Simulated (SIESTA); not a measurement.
## A series of single points on NbRh

System: NbRh (P4/mmm, 2 atoms in the cell).
Method: Kohn-Sham DFT of a periodic cell, LDA, PseudoDojo 0.4 standard, converted to PSML, no spin polarisation (SIESTA 5.4.2).

The 7 runs differ only in the geometry, by an even scaling of the cell at fixed fractional positions. The structure derives from an entry of the Crystallography Open Database.

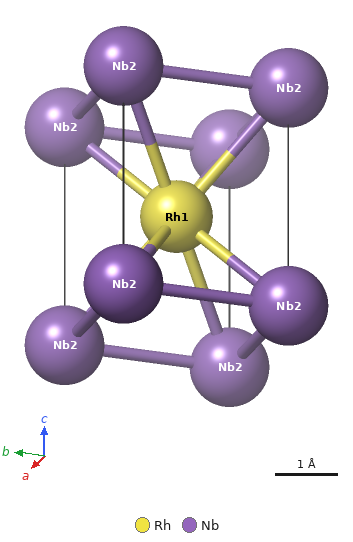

Figure 1. The structure of run 4 (ball-and-stick view of the cell of the calculation, seen at an oblique angle; atoms are numbered from 1 in the order of the input). An atom can appear more than once, as a periodic image.

### Input of run 4
```
SystemName                      NbRh
SystemLabel                     NbRh
NumberOfSpecies                 2
NumberOfAtoms                   2
%block ChemicalSpeciesLabel
  1  45 Rh
  2  41 Nb
%endblock ChemicalSpeciesLabel

LatticeConstant                 1.0 Ang
%block LatticeVectors
     2.8420000000     0.0000000000     0.0000000000
     0.0000000000     2.8420000000     0.0000000000
     0.0000000000     0.0000000000     3.8090000000
%endblock LatticeVectors
AtomicCoordinatesFormat         Fractional
%block AtomicCoordinatesAndAtomicSpecies
     0.5000000000     0.5000000000     0.5000000000  1  Rh
     0.0000000000     0.0000000000     0.0000000000  2  Nb
%endblock AtomicCoordinatesAndAtomicSpecies

%block kgrid.MonkhorstPack
    9   0   0  0.0
    0   9   0  0.0
    0   0   7  0.0
%endblock kgrid.MonkhorstPack
XC.Functional                   LDA
XC.Authors                      PW92
PAO.BasisSize                   DZP
PAO.EnergyShift                 0.003 Ry
Mesh.Cutoff                     800 Ry
OccupationFunction              FD
ElectronicTemperature           0.05 eV
MaxSCFIterations                120
SCF.MustConverge                false
SCF.Mixer.Method                Pulay
SCF.Mixer.Weight                0.25
SCF.Mixer.History               8
SCF.DM.Tolerance                5.0e-05
SCF.H.Tolerance                 1.0e-03 eV
WriteForces                     true
Charge.Mulliken                 end
%block PAO.Basis
  Rh 5
  n=4 0 2
    2.902 0.000
  n=5 0 2
    8.262 0.000
  n=4 1 2
    3.320 0.000
  n=5 1 1
    8.262
  n=4 2 2
    5.624 0.000
  Nb 5
  n=4 0 2
    3.366 0.000
  n=5 0 2
    9.041 0.000
  n=4 1 2
    3.905 0.000
  n=5 1 1
    9.041
  n=4 2 2
    7.312 0.000
%endblock PAO.Basis
```

Command:
```bash
siesta NbRh.fdf > NbRh.out 2>&1
```

Run 5 differs from it as follows:
```diff
-     2.8420000000     0.0000000000     0.0000000000
-     0.0000000000     2.8420000000     0.0000000000
-     0.0000000000     0.0000000000     3.8090000000
+     2.8608217406     0.0000000000     0.0000000000
+     0.0000000000     2.8608217406     0.0000000000
+     0.0000000000     0.0000000000     3.8342259007
```

### Results, with one run withheld

```tsv
run	volume per atom (Å³)	free energy per atom, from the lowest run given (meV)	pressure (GPa)
1	14.460	31.65	14.64
2	14.767	9.87	8.19
3	15.075	0.00	2.28
4	15.383	0.76	−2.97
5	15.690	?	?
6	15.998	29.84	−11.86
7	16.306	56.29	−15.63
```

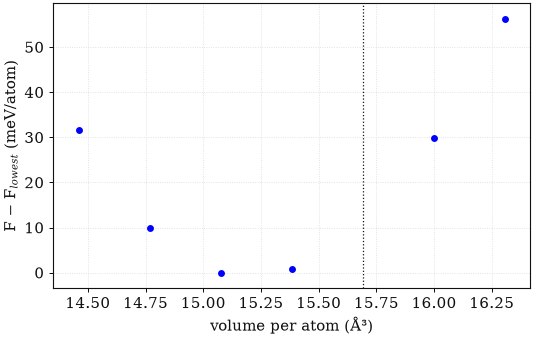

Figure 2. Free energy per atom of the runs given; the dotted line marks run 5.

Estimate the energy of run 5 from the others.

A cubic polynomial in V^(−2/3) (the Birch–Murnaghan form), fitted to the 6 runs given, misses them by at most 0.02 meV per atom. With x = V^(−2/3) − 0.16220 Å⁻², it reads F = −0.34549 − 1552.4 x + 1.0465e+06 x² + 1.7817e+06 x³ (meV per atom). At run 5 it gives 11.03 meV per atom, and the run itself gives 11.08. The slope of the fit gives a pressure −dF/dV of −7.65 GPa there, and the run prints −7.63 GPa. The fit has its minimum at 15.204 Å³ per atom, where V d²F/dV² gives 261 GPa. Cell shape and fractional positions are held, so this is the stiffness under even scaling; the relaxed bulk modulus wasn't computed.

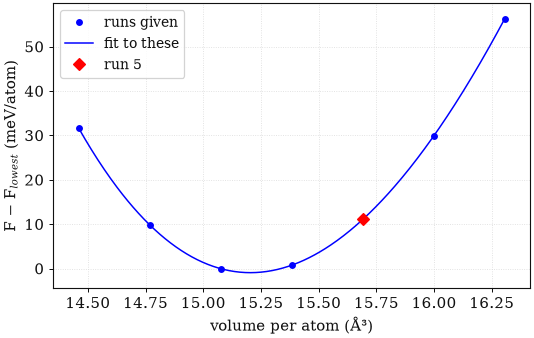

Figure 3. The fit and the withheld run.

### Some lines of the output (run 5)
```
[...]
outcell: Cell volume (Ang**3)        :     31.3805
stepf: Fermi-Dirac step function
siesta: Etot    =     -4886.726086
siesta: FreeEng =     -4886.742208
        iscf     Eharris(eV)        E_KS(eV)     FreeEng(eV)     dDmax    Ef(eV) dHmax(eV)
siesta: E_KS(eV) =            -4889.2343
siesta: E_KS - E_eggbox =     -4889.2343
siesta: Etot    =     -4889.234297
siesta: FreeEng =     -4889.246732
siesta:         Fermi =      -5.512629
siesta: Cell volume =         31.380459 Ang**3
    Orbital volume contribution        =           3.072059 eV
```

Notes: Points of doubt noted for this run: mulliken charges of long orbitals. With a small basis of atomic orbitals these values can differ much from converged plane-wave results.

Timing: 7 timed runs behind this (LDA single point; inputs of 2 atoms) needed 52 to 64 s of wall time each (median 59 s), on one thread of AMD EPYC 9R45 (Zen 5). Launch command of the longest: `siesta < NbRh.fdf > NbRh.out 2>&1`. The hosts were shared with other jobs, which can slow a run.
